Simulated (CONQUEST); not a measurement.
**A series of single points on La**

System: La (2 atoms in the cell).
Method: Kohn-Sham DFT of a periodic cell, PBE, PseudoDojo NC PBE, no spin polarisation (CONQUEST 1.3).

The 7 runs differ only in the geometry, by an even scaling of the cell at fixed fractional positions. The structure derives from a Materials Project entry.

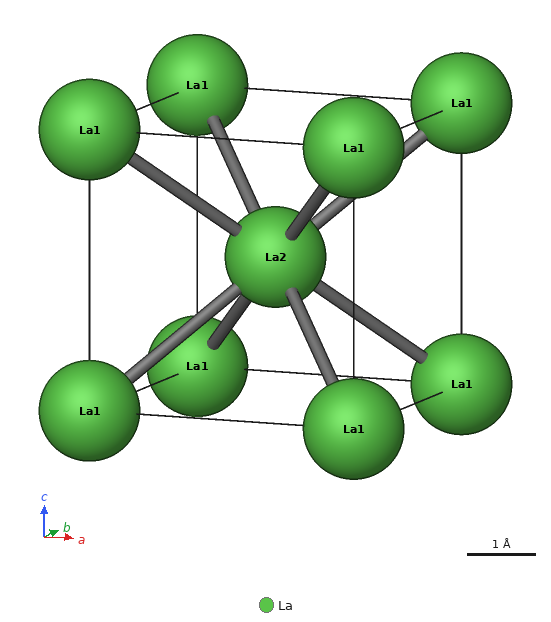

Figure 1. The structure of run 4 (ball-and-stick view of the cell of the calculation, seen slightly off an axis; atoms are numbered from 1 in the order of the input).

**Input of run 4**
```
IO.Title La
IO.Coordinates coords.dat
IO.FractionalAtomicCoords T
IO.Iprint 2
IO.Iprint_init 1
General.NumberOfSpecies 1
General.PseudopotentialType hamann
AtomMove.TypeOfRun static
AtomMove.FullStress T
Grid.PointsAlongX 40
Grid.PointsAlongY 40
Grid.PointsAlongZ 40
DM.SolutionMethod diagon
Diag.MPMesh T
Diag.GammaCentred T
Diag.MPMeshX 6
Diag.MPMeshY 6
Diag.MPMeshZ 6
Diag.kT 0.00183747
minE.SCTolerance 1e-6
SC.MaxIters 100
IO.AtomChargeOutput T
%block ChemicalSpeciesLabel
1 138.910 La
%endblock
```

Command:
```bash
OMP_NUM_THREADS=1 Conquest
```

Lattice vectors (Å) and fractional positions of run 4:
```
   4.247662    0.000000    0.000000
   0.000000    4.247662    0.000000
   0.000000    0.000000    4.247662
La  0.000000  0.000000  0.000000
La  0.500000  0.500000  0.500000
```

Run 5 has the same physical settings and fractional positions; its lattice vectors (Å) are:
```
   4.275793    0.000000    0.000000
   0.000000    4.275793    0.000000
   0.000000    0.000000    4.275793
```

**Results, with one run withheld**

```csv
run,volume per atom (Å³),"free energy per atom, from the lowest run given (meV)",pressure (GPa)
1,36.020,36.59,3.85
2,36.787,20.92,2.73
3,37.553,9.86,1.92
4,38.320,2.05,1.20
5,39.086,?,?
6,39.852,0.00,−0.63
7,40.619,3.99,−1.04
```

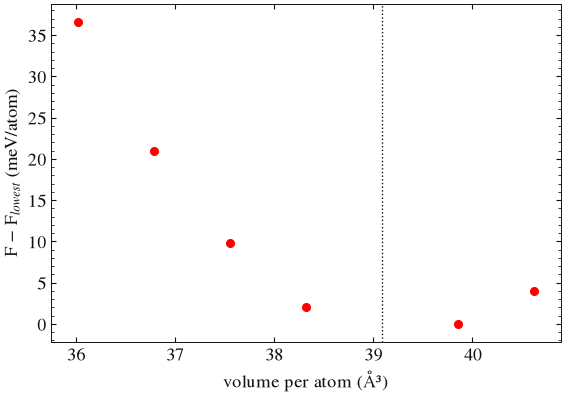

Figure 2. Free energy per atom of the runs given; the dotted line marks run 5.

Fit the runs given and predict run 5.

A cubic polynomial in V^(−2/3) (the Birch–Murnaghan form), fitted to the 6 runs given, misses them by at most 0.33 meV per atom. With x = V^(−2/3) − 0.08826 Å⁻², it reads F = 3.7306 + 5190.6 x + 1.3683e+06 x² − 2.4052e+07 x³ (meV per atom). At run 5 it gives −0.83 meV per atom, and the run itself gives −1.28. The slope of the fit gives a pressure −dF/dV of 0.27 GPa there, and the run prints 0.17 GPa. The two needn't agree exactly: the fit is approximate, and the printed stress carries an error of its own. The fit has its minimum at 39.342 Å³ per atom, where V d²F/dV² gives 40.6 GPa: the bulk modulus at this level, since symmetry fixes the shape and the positions.

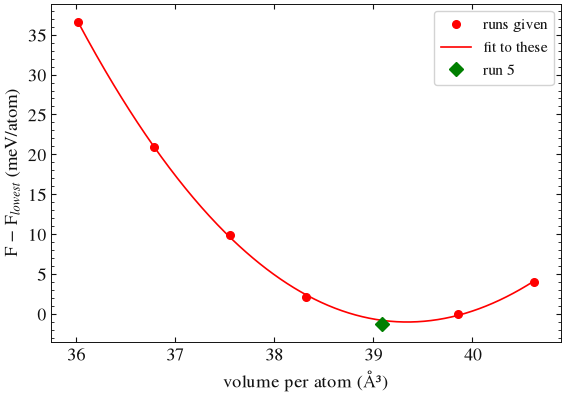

Figure 3. The fit and the withheld run.

**Some lines of the output (run 5)**
```
[...]
      Using Fermi-Dirac smearing
          Free Energy (E-TS)               :       -70.158957535956745 Ha
          DFT Total Energy                 :       -70.157101504165922 Ha
          Free Energy (E-TS)               :       -70.158780833717017 Ha
          DFT Total Energy                 :       -70.157105784811733 Ha
          Free Energy (E-TS)               :       -70.158727895824740 Ha
          DFT Total Energy                 :       -70.157106235153989 Ha
          Free Energy (E-TS)               :       -70.158727950026801 Ha
          DFT Total Energy                 :       -70.157106408277926 Ha
      | Free Energy as E-TS      =       -70.158727950026801 Ha
      |* DFT total energy        =       -70.157106408277926 Ha
    force: Average pressure:      0.17029013 GPa
```

Notes: Points of doubt noted for this run: small atomic basis. With a small basis of atomic orbitals these values can differ much from converged plane-wave results.

Time and hardware: 7 timed runs behind this (PBE equation of state) took 12 to 16 s of wall time each (median 15 s), on one thread of Intel Xeon Platinum 8488C (Sapphire Rapids). The hosts were shared with other jobs.
